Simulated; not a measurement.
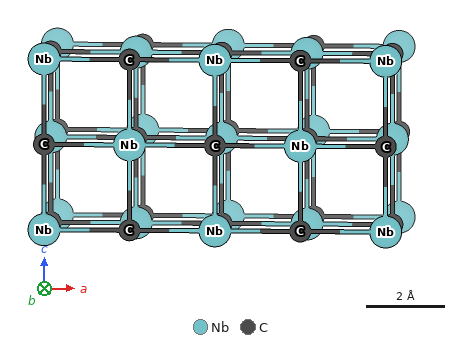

Reference structure: a symmetric starting cell of NbC. A ball-and-stick model of the conventional cell (4 times the calculation's cell), repeated 2 × 1 × 1 with one cell outlined, seen from a free direction. Lengths and directions refer to the drawn axes.

Method: DFT PBE, scalar-relativistic, plane waves, PAW. Settings: plane-wave cutoff 420 eV; k-point mesh 16 × 16 × 16; occupations gaussian; smearing width 0.1 eV; no spin polarisation.

The variant: All lengths are scaled by +4.7 % (volume +14.9 %), the atoms keeping their fractional coordinates. No relaxation follows. The starting cell wasn't computed here and needn't be at equilibrium, so the pressure needn't be due to the change alone.

The input:
```yaml
crystal:
  lattice:
    - [0.0, 2.30439, 2.30439]
    - [2.30439, 0.0, 2.30439]
    - [2.30439, 2.30439, 0.0]
  atoms:
    - { symbol: Nb, position: [0.0, 0.0, 0.0] }
    - { symbol: C, position: [0.5, 0.5, 0.5] }
basis:
  ecutwfc: 420
kpoints:
  mp_grid: { grid: [16, 16, 16] }
hamiltonian:
  xc: pbe
scf:
  occupations: { method: gaussian, width: 0.1 }
output:
  forces: true
  stress: true
  eigenvalues: true
```

Q: Predict the response.

A: The pressure is −20.6 GPa (not all of it need come from the change, since the unchanged cell can be under pressure at this level too). All forces vanish by symmetry. Among the bonded contacts that change: C–Nb 2.200 → 2.304 Å. The space group stays Fm-3m (No. 225).

Drawn alike, the variant:

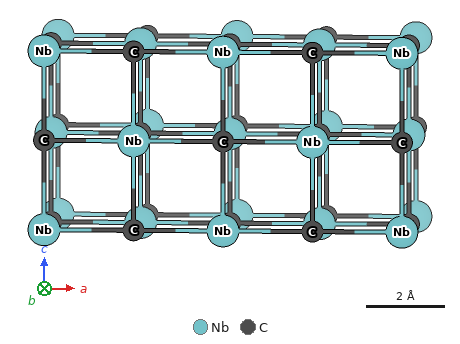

Timing: the PBE single point behind this (2 atoms in its input) took 2.3 s on one thread (processor not recorded). The program was a development build.
